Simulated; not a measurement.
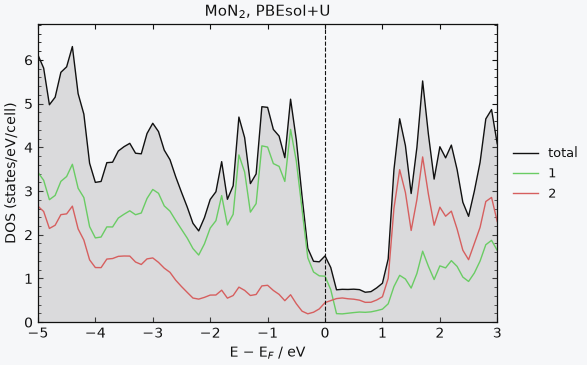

Density of states. Energies are counted from the Fermi level. The partial curves are projected on Löwdin-orthogonalised atomic shells.

The material is MoN₂, space group C2/m (No. 12), 6 atoms in the primitive cell; a = 5.68 Å, b = 5.68 Å, c = 4.19 Å, α = 110.97°, β = 110.97°, γ = 38.42°.

Method: PBEsol, Mo d U = 6 eV, built-in PAW, no spin polarisation, no spin-orbit coupling, 8×8×7 k mesh in the self-consistent step, 420 eV cutoff, Fermi-Dirac smearing of 0.05 eV.

### Assign each number in the legend. The candidates: Mo, N.

1 is N; 2 is Mo.

### What is the density of states at the Fermi level?

It is a metal. The density of states at the Fermi level is about 1.3 per eV and cell (mean within 0.25 eV), or 0.21 per atom.

The density of states comes from the program's own step for it, whose mesh and broadening can differ from those of the self-consistent step. The PAW data sets were made with another functional. The cell is at −9 GPa in this functional. The cell comes from a database of computed structures, and whether it is the stable form of this composition wasn't checked.

Cost: the run behind this (6 atoms in its input) took 44 s of wall time on 2 threads of Arm Neoverse V1, with a peak memory of 1.3 GiB. Launch command: `dft run input.yaml --threads 2 --pin off --max-ram 5632MiB --backend cpu --events-out ev --progress --plain --runs-dir out`. The host was shared, and the program was a development build.
